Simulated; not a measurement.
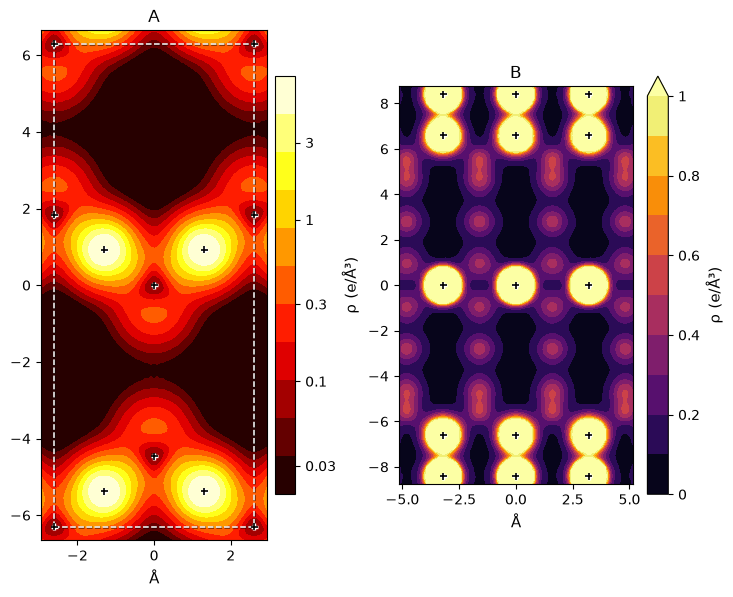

The valence electron density of 2 systems, each on a plane through atoms (crosses mark nuclei in the plane).

Theory: DFT LDA, scalar-relativistic, plane waves, PAW.

System 1: SiO$_{2}$, the (110) plane of the conventional cell. Space group I4/mmm; a cell that goes back to a database of computed crystals (as listed there, or changed since), not necessarily the ambient phase.

```cif
data_structure
_symmetry_space_group_name_H-M 'P 1'
_symmetry_Int_Tables_number 1
_cell_length_a 8.9107
_cell_length_b 8.9107
_cell_length_c 5.2147
_cell_angle_alpha 90.000
_cell_angle_beta 90.000
_cell_angle_gamma 90.000
_cell_volume 414.05
loop_
_atom_site_label
_atom_site_type_symbol
_atom_site_fract_x
_atom_site_fract_y
_atom_site_fract_z
_atom_site_occupancy
Si1 Si 0.17694 0.17694 0.00000 1
Si2 Si 0.67694 0.67694 0.50000 1
Si3 Si 0.17694 0.82306 0.00000 1
Si4 Si 0.67694 0.32306 0.50000 1
Si5 Si 0.82306 0.17694 0.00000 1
Si6 Si 0.32306 0.67694 0.50000 1
Si7 Si 0.32306 0.32306 0.50000 1
Si8 Si 0.82306 0.82306 0.00000 1
O1 O 0.25000 0.25000 0.25000 1
O2 O 0.75000 0.75000 0.75000 1
O3 O 0.25000 0.75000 0.25000 1
O4 O 0.75000 0.25000 0.75000 1
O5 O 0.75000 0.25000 0.25000 1
O6 O 0.25000 0.75000 0.75000 1
O7 O 0.25000 0.25000 0.75000 1
O8 O 0.75000 0.75000 0.25000 1
O9 O 0.20894 0.00000 0.00000 1
O10 O 0.70894 0.50000 0.50000 1
O11 O 0.00000 0.79106 0.00000 1
O12 O 0.50000 0.29106 0.50000 1
O13 O 0.00000 0.20894 0.00000 1
O14 O 0.50000 0.70894 0.50000 1
O15 O 0.79106 0.00000 0.00000 1
O16 O 0.29106 0.50000 0.50000 1
```

System 2: ScCuO$_{2}$, the (100) plane of the conventional cell. Space group R-3m; changed on purpose from its base cell (volume × 1.03, shape and atoms relaxed); computed pressure about −4 GPa in this cell; computed without spin polarisation.

```
Sc Cu O
1.0
     3.20879    0.00000    0.00000
    -1.60439    2.77889    0.00000
     0.00000    0.00000   16.81619
Sc Cu O
3 3 6
Direct
  0.33333 0.66667 0.16667
  0.00000 0.00000 0.50000
  0.66667 0.33333 0.83333
  0.00000 0.00000 0.00000
  0.66667 0.33333 0.33333
  0.33333 0.66667 0.66667
  0.00000 0.00000 0.10704
  0.66667 0.33333 0.44037
  0.33333 0.66667 0.77371
  0.66667 0.33333 0.22629
  0.33333 0.66667 0.55963
  0.00000 0.00000 0.89296
```

Match each panel to its system.

Answer. Panel A is system 1, SiO$_{2}$: the plane holds Si and O. Si–O (1.60 Å): the density is about 1.3 e/Å³ at the midpoint. Panel B is system 2, ScCuO$_{2}$: the plane holds Sc, Cu and O. Cu–O (1.80 Å): the density is about 0.94 e/Å³ at the midpoint.

Wall times: LDA cell relaxation (12 atoms), 63 s on 2 threads of Arm Neoverse V2; LDA fixed-volume relaxation (4 atoms), 70 s on one thread of Arm Neoverse V1. Launch command of the longer: `dft run input.yaml --threads 1 --pin off --max-ram 2560MiB --backend cpu --events-out ev --progress --plain --runs-dir out`. This isn't a like-for-like benchmark. The hosts were shared, and the program was a development build.
